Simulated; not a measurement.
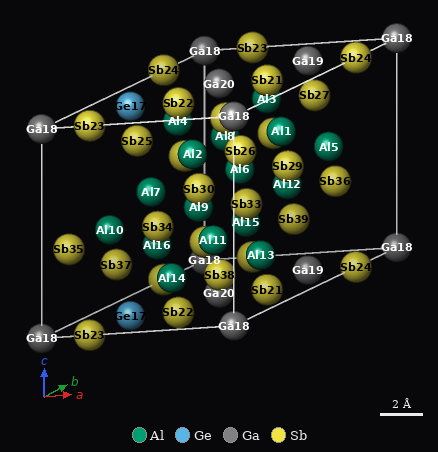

Starting structure of a defect cell of composition Al₁₆Ga₃GeSb₂₀. The picture is a spheres-only view of the cell of the calculation, seen from a free direction.

Case: Ge on a Ga site (a), charge +0, atoms relaxed at the host's cell.

All numbers below come from DFT PBE, scalar-relativistic, plane waves, PAW.

Set-up: plane-wave cutoff 420 eV; k-point mesh 2 × 2 × 2; occupations gaussian; smearing width 0.01 eV; mesh shifted by (0.5, 0.5, 0.5); collinear spin; atoms relaxed in a fixed cell; force threshold 0.025 eV/Å; at most 45 steps.

```xyz
40
Lattice="-8.8028 0.0000 6.2212 -8.8028 0.0000 -6.2212 -2.2007 -11.0015 3.1106" Properties=species:S:1:pos:R:3 pbc="T T T"
Al  -13.2042   -8.8035    6.2211
Al   -8.8028   -8.8035    6.2211
Al  -13.2042   -8.8035   -0.0002
Al   -8.8028   -8.8035   -0.0002
Al  -15.4049   -6.6039    3.1119
Al  -11.0035   -6.6039    3.1119
Al   -6.6021   -6.6039    3.1119
Al  -11.0035   -6.6039   -3.1093
Al   -8.8028   -4.3977    0.0013
Al   -4.4014   -4.3977    0.0013
Al   -8.8028   -4.3977    6.2225
Al  -13.2042   -4.3977    0.0013
Al  -11.0035   -2.1980    3.1105
Al   -6.6021   -2.1980    3.1105
Al  -11.0035   -2.1980   -3.1108
Al   -6.6021   -2.1980   -3.1108
Ge   -4.4014    0.0000   -0.0011
Ga   -8.8028    0.0000    6.2202
Ga  -13.2042    0.0000   -0.0011
Ga   -8.8028    0.0000   -0.0011
Sb  -11.0035    0.0000    1.5524
Sb   -6.6021    0.0000    1.5524
Sb   -2.2007    0.0000    1.5524
Sb  -15.4049    0.0000    1.5524
Sb   -6.6021   -8.8043    1.5548
Sb  -11.0035   -8.8043    7.7761
Sb  -15.4049   -8.8043    1.5548
Sb  -11.0035   -8.8043    1.5548
Sb  -13.2042   -6.5998    4.6672
Sb   -8.8028   -6.5998    4.6672
Sb  -13.2042   -6.5998   -1.5540
Sb   -8.8028   -6.5998   -1.5540
Sb  -11.0035   -4.4017    1.5566
Sb   -6.6021   -4.4017    1.5566
Sb   -2.2007   -4.4017    1.5566
Sb  -15.4049   -4.4017    1.5566
Sb   -4.4014   -2.1972   -1.5558
Sb   -8.8028   -2.1972    4.6654
Sb  -13.2042   -2.1972   -1.5558
Sb   -8.8028   -2.1972   -1.5558
```

> Where does the relaxation end?

After 1 accepted move (2 points after the start) the energy has fallen by 57.1 meV per cell of the calculation. The largest force component goes from 0.39 to 0.012 eV/Å. The line search rejected the trial step at point 1 of the run, counted from 0. The largest move is that of Sb23, 0.074 Å roughly along [−1 −3 0]. Largest moves by element: Sb 0.074 Å, Ga 0.024 Å, Al 0.016 Å, Ge 0.011 Å. The cell stays as it was. Near-neighbour distances that change, for instance: Ge17–Sb22 2.694 → 2.758 Å, Ga18–Sb23 2.694 → 2.681 Å, Ga18–Sb24 2.694 → 2.688 Å.

The end point in the same view:

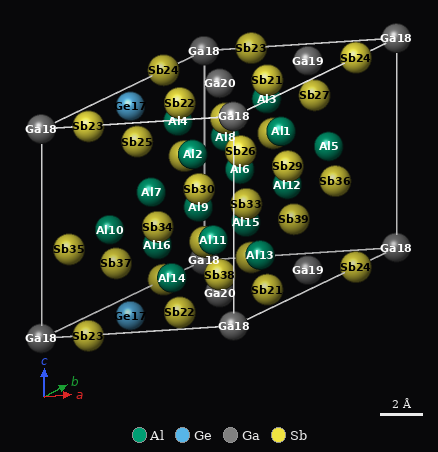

Time and hardware: the PBE relaxation behind this (40 atoms in its input) needed 3.9 min on 4 threads of Intel Xeon 6975P-C (Granite Rapids), with a peak memory of 5.7 GiB. The command was `dft run input.yaml --threads 4 --pin off --max-ram 10240MiB --backend cpu --events-out ev --progress --plain --runs-dir out`. The machine was shared, so the time is rough. The program was a development build.
